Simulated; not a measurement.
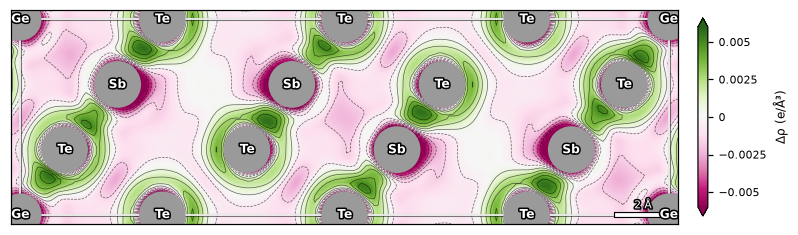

GeSb4Te7: difference of two self-consistent densities at the same geometry, ρ(r2SCAN) − ρ(PBE), on the (110) plane of the conventional cell. Grey discs cover the cores, where the PAW densities can't be compared. Cores are masked to 0.8 Å (Ge), 0.9 Å (Sb) and 0.9 Å (Te).

Space group P-3m1. Spin-orbit coupling, left out here, splits and shifts the levels of such heavy elements, by tenths of an eV up to several eV. The cell comes from a database of computed structures, not from a measurement.

Both runs: unnamed code, scalar-relativistic, plane waves and PAW, same cutoff, k-points and PAW files (made with PBE).

**How does the change of level move the electrons?**

Against PBE, and outside the masked cores, the largest gain, 0.006 e/Å³, lies 1.3 Å from a tellurium nucleus and 1.7 Å from an antimony one, and the largest loss lies at the edge of the masked core of Sb.
Bader charges are Ge +0.42, Sb +0.56 and Te −0.47 to −0.32 e with PBE and Ge +0.45, Sb +0.61 and Te −0.51 to −0.35 e with r2SCAN.
At this volume the pressure is 1 GPa with PBE and 0 GPa with r2SCAN.
The gap on the mesh is 0.60 eV with PBE and 0.70 eV with r2SCAN.

Run times: of two timed runs behind this (inputs of 12 atoms), the shorter took 40 s of wall time and the longer 45 s, on 2 threads of Intel Xeon 6975P-C (Granite Rapids). Launch command: `dft run input.yaml --threads 2 --pin off --max-ram 4096MiB --backend cpu --events-out ev --progress --plain --runs-dir out`. The hosts were shared, so the times are rough. The program was a development build.
